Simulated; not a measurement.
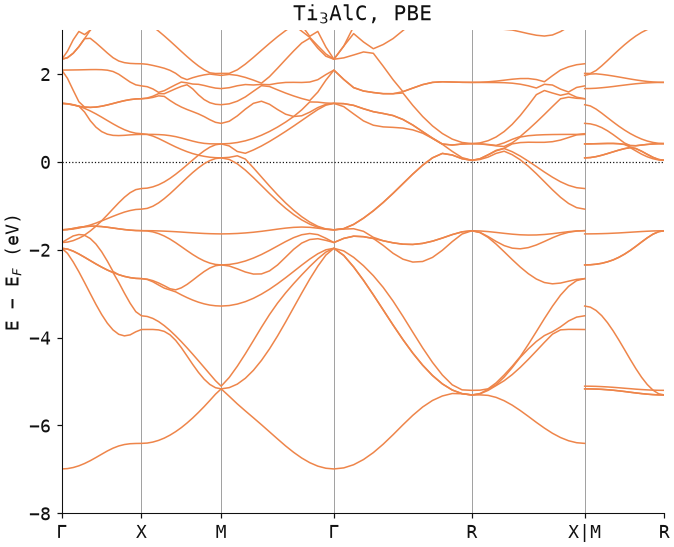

Band structure of cubic antiperovskite-type Ti3AlC, space group Pm-3m (No. 221), 5 atoms in the cell (cubic a = 4.170 Å). PBE, built-in PAW, no spin polarisation, no spin-orbit coupling, 5×5×5 k mesh, 420 eV cutoff, Fermi-Dirac smearing of 0.05 eV. Energies are counted from the Fermi level.

A metal: 2 bands cross the Fermi level along this path. At Γ the nearest levels lie 1.55 eV below and 1.33 eV above the Fermi level.

The k mesh is thin for a metal, so its Fermi level is uncertain. The cell comes from a database of computed structures, and whether it is the stable form of this composition wasn't checked.

Cost: the PBE band structure behind this (5 atoms in its input) needed 3 s of wall time on 2 threads of Arm Neoverse V2, with a peak memory of 0.36 GiB. The host was shared, so the time is rough. The program was a development build.
